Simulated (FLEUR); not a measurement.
**Pr: 7 runs along one coordinate**

System: Pr (Im-3m, 1 atom in the cell).
Method: Kohn-Sham DFT of a periodic cell, PBE, all-electron, spin-polarised (FLEUR MaX-R8.1 (later development tree)).

The 7 runs differ only in the geometry, by an even scaling of the cell at fixed fractional positions. The structure derives from a Materials Project entry.

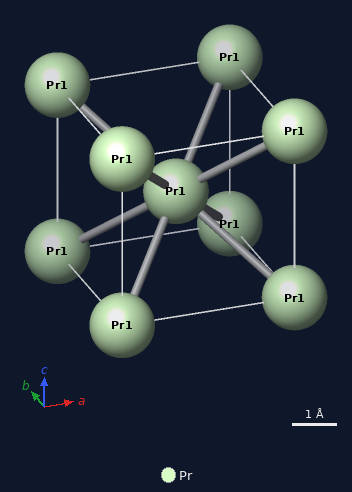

Figure 1. The structure of run 4 (ball-and-stick view of the cell 2 times as large as that of the calculation, set on its symmetry axes, seen at an oblique angle; atoms are numbered from 1 in the order of the input).

## Input of run 4
```
<?xml version="1.0" encoding="UTF-8" standalone="no"?>
<fleurInput fleurInputVersion="0.39">
   <comment>
      Pr                                                                                                  
   </comment>
   <calculationSetup>
      <cutoffs Kmax="3.8" Gmax="11.8" GmaxXC="11.8" numbands="0"/>
      <scfLoop itmax="60" minDistance="0.00001" maxIterBroyd="15" imix="Anderson" alpha="0.05" precondParam="0.0" spinf="2.0" sdNocoIR="T"/>
      <coreElectrons ctail="T" frcor="F" kcrel="0" coretail_lmax="0"/>
      <xcFunctional name="pbe" relativisticCorrections="F"/>
      <magnetism jspins="2"/>
      <soc l_soc="F" theta="0.0" phi="0.0" spav="F"/>
      <expertModes spex="0" secvar="F"/>
      <geometryOptimization l_f="T" forcealpha="1.0" forcemix="BFGS" epsdisp="0.0005" epsforce="0.0002"/>
      <ldaU l_linMix="F" mixParam="0.05" spinf="1.0"/>
   </calculationSetup>
   <cell>
      <bzIntegration valenceElectrons="13.0" mode="hist" fermiSmearingEnergy="0.00183747">
         <kPointListSelection listName="default-1"/>
         <!-- k-points included here -->
         <xi:include xmlns:xi="http://www.w3.org/2001/XInclude" href="kpts.xml"> </xi:include>
      </bzIntegration>
      <!-- symmetry operations included here -->
      <xi:include xmlns:xi="http://www.w3.org/2001/XInclude" href="sym.xml"> </xi:include>
      <bulkLattice scale="1.0">
         <bravaisMatrix>
            <row-1>   -3.9634589529892916     3.9634589529892916     3.9634589529892916</row-1>
            <row-2>    3.9634589529892916    -3.9634589529892916     3.9634589529892916</row-2>
            <row-3>    3.9634589529892916     3.9634589529892916    -3.9634589529892916</row-3>
         </bravaisMatrix>
      </bulkLattice>
   </cell>
   <atomSpecies>
      <species name="Praseodymi2.000" element="Pr" atomicNumber="59">
         <mtSphere radius="2.66" gridPoints="879" logIncrement="0.015"/>
         <atomicCutoffs lmax="11" lnonsphr="8"/>
         <electronConfig flipSpins="F">
            <coreConfig>(1s1/2) (2s1/2) (2p1/2) (2p3/2) (3s1/2) (3p1/2) (3p3/2) (4s1/2) (3d3/2) (3d5/2) (4p1/2) (4p3/2) (4d3/2) (4d5/2)</coreConfig>
            <valenceConfig>(5s1/2) (5p1/2) (5p3/2) (6s1/2) (4f5/2) (4f7/2)</valenceConfig>
            <stateOccupation state="(4f5/2)" spinUp="0.7857142857143" spinDown="0.5"/>
            <stateOccupation state="(4f7/2)" spinUp="1.7142857142857" spinDown="0.0"/>
         </electronConfig>
         <energyParameters s="6" p="5" d="5" f="4"/>
         <lo type="SCLO" l="0" n="5" eDeriv="0"/>
         <lo type="HELO" l="1" n="6" eDeriv="0"/>
         <lo type="HELO" l="1" n="6" eDeriv="1"/>
         <lo type="SCLO" l="2" n="5" eDeriv="2"/>
         <lo type="SCLO" l="3" n="4" eDeriv="2"/>
      </species>
   </atomSpecies>
   <atomGroups>
      <atomGroup species="Praseodymi2.000">
         <relPos label="                   1">.0000000000 .0000000000 .0000000000</relPos>
         <force calculate="T" relaxXYZ="TTT"/>
      </atomGroup>
   </atomGroups>
   <output dos="F" band="F" slice="F">
      <checks vchk="F" cdinf="F"/>
      <bandDOS minEnergy="-.5*Htr" maxEnergy="0.5*Htr" sigma="0.015" storeEVData="T"/>
      <vacuumDOS vacdos="F" integ="F" star="F" nstars="0" locx1="0.0" locy1="0.0" locx2="0.0" locy2="0.0" nstm="0" tworkf="0.0"/>
      <unfoldingBand unfoldBand="F" supercellX="1" supercellY="1" supercellZ="1"/>
      <plotting iplot="0" polar="F">
         <plot TwoD="T" vec1="  1.0  0.0  0.0" vec2="  0.0  1.0  0.0" vec3="  0.0  0.0  1.0" zero="  0.0  0.0  0.0" file="plot"/>
      </plotting>
      <chargeDensitySlicing numkpt="0" minEigenval="0.0" maxEigenval="0.0" nnne="0" pallst="F"/>
      <specialOutput eonly="F"/>
      <moessbauerParams electricFieldGradient="T" isomerShift="T" coreHyperfine="T" valenceHyperfine="T"/>
      <magneticCircularDichroism mcd="F" energyLo="-10.0" energyUp="0.0"/>
   </output>
  <!-- We include the file relax.xml here to enable relaxations (see documentation) -->
  <xi:include xmlns:xi="http://www.w3.org/2001/XInclude" href="relax.xml"> <xi:fallback/> </xi:include>
</fleurInput>
```

Command:
```bash
inpgen -f crystal.txt -profile fastHighL; fleur_MPI
```

Run 6 has the same physical settings and fractional positions; its lattice vectors (Å) are:
```
  -2.124972    2.124972    2.124972
   2.124972   -2.124972    2.124972
   2.124972    2.124972   -2.124972
```

## Results, with one run withheld

```csv
run,volume per atom (Å³),"free energy per atom, from the lowest run given (meV)"
1,34.691,0.00
2,35.429,15.62
3,36.167,32.23
4,36.905,49.95
5,37.643,68.52
6,38.381,?
7,39.119,108.43
```

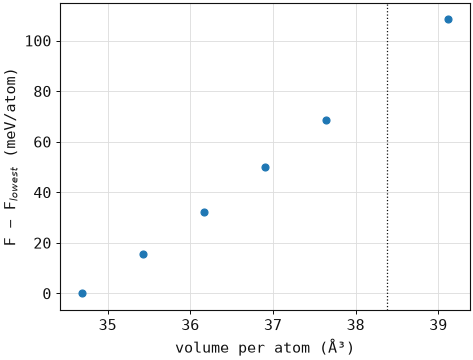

Figure 2. Free energy per atom of the runs given; the dotted line marks run 6.

What should run 6 give?

A cubic polynomial in V^(−2/3) (the Birch–Murnaghan form), fitted to the 6 runs given, misses them by at most 0.03 meV per atom. With x = V^(−2/3) − 0.09070 Å⁻², it reads F = 42.721 − 14568 x + 5.2897e+05 x² − 7.1221e+06 x³ (meV per atom). At run 6 it gives 88.05 meV per atom, and the run itself gives 88.10. The fit has no minimum inside this range.

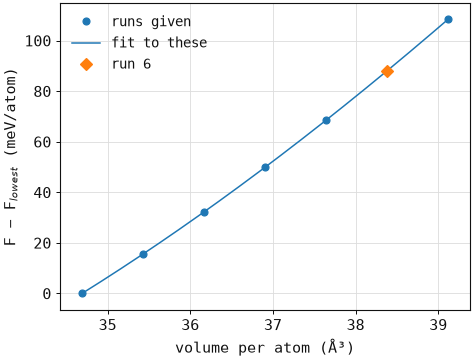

Figure 3. The fit and the withheld run.

## Output (run 6)
```
Welcome to FLEUR        (www.flapw.de)
      MaX-Release 8.1          (www.max-centre.eu)

 ========== k-point set info ==========
 Selected k-point list: default-1
 k-point list type: mesh
 9 x 9 x 9
 Number of k points: 35

 ------------Calculation Setup---------------------------
 Number of MPI-tasks      :            1
 Number of PE/node        :            1
 Number of OMP-threads    :            1
 Most efficient MPI parallelization for:
           1           5           7          35
 Additional eigenvalue parallelization possible
 Number of basis functions:          282
 Approximate size of matrices (H+S) per k-point:         0.001 GB
 --------------------------------------------------------

 Iteration:     1   Distance:      50.92548708 me/bohr^3

 Iteration:     2   Distance:      44.71501839 me/bohr^3

 Iteration:     3   Distance:      91.52290771 me/bohr^3

 Iteration:     4   Distance:      28.86741852 me/bohr^3

 Iteration:     5   Distance:      15.95677897 me/bohr^3

 Iteration:     6   Distance:      15.44868533 me/bohr^3

 Iteration:     7   Distance:       2.68301963 me/bohr^3

 Iteration:     8   Distance:       2.80111378 me/bohr^3

 Iteration:     9   Distance:       2.14203271 me/bohr^3

 Iteration:    10   Distance:      11.81936514 me/bohr^3

 Iteration:    11   Distance:       7.78829545 me/bohr^3

 Iteration:    12   Distance:      10.60262877 me/bohr^3

 Iteration:    13   Distance:       9.41510041 me/bohr^3

 Iteration:    14   Distance:       3.12009800 me/bohr^3

 Iteration:    15   Distance:       5.01989119 me/bohr^3

 Iteration:    16   Distance:       3.04235052 me/bohr^3

 Iteration:    17   Distance:       3.14292342 me/bohr^3

 Iteration:    18   Distance:       1.94960457 me/bohr^3

 Iteration:    19   Distance:       2.49608028 me/bohr^3

 Iteration:    20   Distance:       2.44174805 me/bohr^3

 Iteration:    21   Distance:       1.87003489 me/bohr^3

 Iteration:    22   Distance:       2.03803023 me/bohr^3

 Iteration:    23   Distance:       0.21884642 me/bohr^3

 Iteration:    24   Distance:       0.27732427 me/bohr^3

 Iteration:    25   Distance:       0.84281762 me/bohr^3

 Iteration:    26   Distance:       0.18802655 me/bohr^3

 Iteration:    27   Distance:       0.23468053 me/bohr^3

 Iteration:    28   Distance:       0.09507279 me/bohr^3

 Iteration:    29   Distance:       0.08822334 me/bohr^3

 Iteration:    30   Distance:       0.08651954 me/bohr^3

 Iteration:    31   Distance:       0.08857071 me/bohr^3

 Iteration:    32   Distance:       0.03982236 me/bohr^3

 Iteration:    33   Distance:       0.01663503 me/bohr^3

 Iteration:    34   Distance:       0.02769481 me/bohr^3

 Iteration:    35   Distance:       0.00414381 me/bohr^3

 Iteration:    36   Distance:       0.00651716 me/bohr^3

 Iteration:    37   Distance:       0.00166836 me/bohr^3

 Iteration:    38   Distance:       0.00078603 me/bohr^3

 Iteration:    39   Distance:       0.00074205 me/bohr^3

 Iteration:    40   Distance:       0.00016417 me/bohr^3

 Iteration:    41   Distance:       0.00002697 me/bohr^3

 Iteration:    42   Distance:       0.00001842 me/bohr^3

 Iteration:    43   Distance:       0.00000108 me/bohr^3

 ********************************************************************
 Run finished successfully
 Stop message:
   all done
 ********************************************************************
```

Wall times: PBE equation of state (6 runs), 66 to 81 s each; PBE single point, 2.1 min. They ran on one thread of Arm Neoverse V1. This isn't a like-for-like benchmark. The hosts were shared with other jobs.
